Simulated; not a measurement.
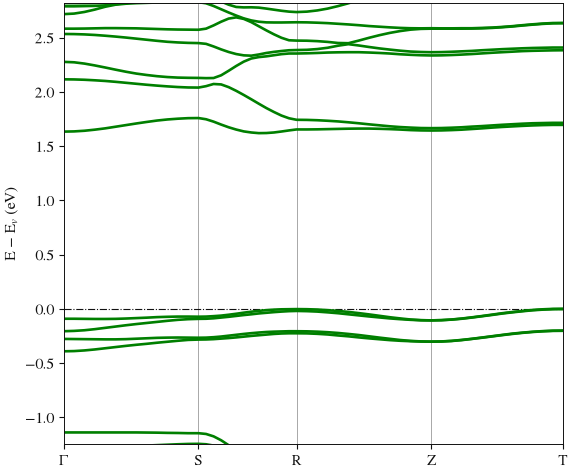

Band structure. Energies are counted from the top of the valence band.

The input:

```
crystal:
  lattice:
    - [2.3945, 4.2785, 0.0]
    - [2.3945, -4.2785, 0.0]
    - [0.0, 0.0, -5.743]
  atoms:
    - { symbol: O, position: [0.142, 0.458, 0.75] }
    - { symbol: O, position: [0.458, 0.142, 0.25] }
    - { symbol: Cr, position: [0.9, 0.1, 0.75], spin: 3, spin_axis: [-0.68224, 0.73029, 0.03506] }
    - { symbol: Cr, position: [0.1, 0.9, 0.25], spin: 3, spin_axis: [-0.68224, 0.73029, 0.03506] }
    - { symbol: O, position: [0.883, 0.883, 0.0] }
    - { symbol: O, position: [0.883, 0.883, 0.5] }
    - { symbol: O, position: [0.658, 0.208, 0.75] }
    - { symbol: O, position: [0.208, 0.658, 0.25] }
kpoints:
  mp_grid: { grid: [4, 4, 3], shift: [0.0, 0.0, 0.0] }
  band_path:
    path:
      - [0.0, 0.0, 0.0]
      - [0.0, -0.5, 0.0]
      - [0.0, -0.5, -0.5]
      - [0.0, 0.0, -0.5]
      - [0.5, -0.5, -0.5]
    npoints: 13
magnetization:
  noncollinear: true
  spin_orbit: true
scf:
  occupations: { method: fermi_dirac }
  lower_state_search: "off"
  max_iter: 200
hamiltonian:
  pseudopotentials: { kind: paw_fr }
  xc: r2scan
  hubbard:
    projectors: all-electron-ortho-atomic
    sites: [{ species: Cr, l: d, u_eff: 5.37 }]
basis:
  ecutwfc: 500
  fft_grid_basis: typed
output:
  forces: true
  stress: true
  eigenvalues: true
  bader: true
  populations: true
  elf: true
  write_potential: true
  volumetric_format: npy
  dos:
    e_range: [-12, 8]
    de: 0.05
    projected: { site_lists: { Cr: [Cr], O: [O] } }
    method: { smearing: { sigma: 0.1, scheme: gaussian } }
checkpoint:
  read: saved_state
```

Q: Read off the fundamental gap and say whether it is direct.

A: A semiconductor. The gap along this path is 1.62 eV, from the valence-band top at T to the conduction-band bottom between S and R; the smallest direct gap, between S and R, is only slightly larger at 1.63 eV. Points of the k mesh off the path narrow it to 1.45 eV.

Q: What are the direct gaps at Γ, S and R?

A: The direct gaps are 1.73 eV at Γ, 1.83 eV at S and 1.66 eV at R.

Q: How much do the top valence band and the lowest conduction band disperse along the path?

A: The top valence band spans 0.1 eV and the lowest conduction band 0.1 eV.

The run is magnetic, with moments that cancel, so time reversal doesn't pair the spinor levels. The atoms aren't at rest in this cell (largest force 6.5 eV/Å), so the relaxed material can differ. Some starting moments didn't survive the run. The cell is at 10 GPa in this functional.

The run behind this (8 atoms in its input) took 4 min (wall time) on 4 threads (processor not recorded). The program was a development build.
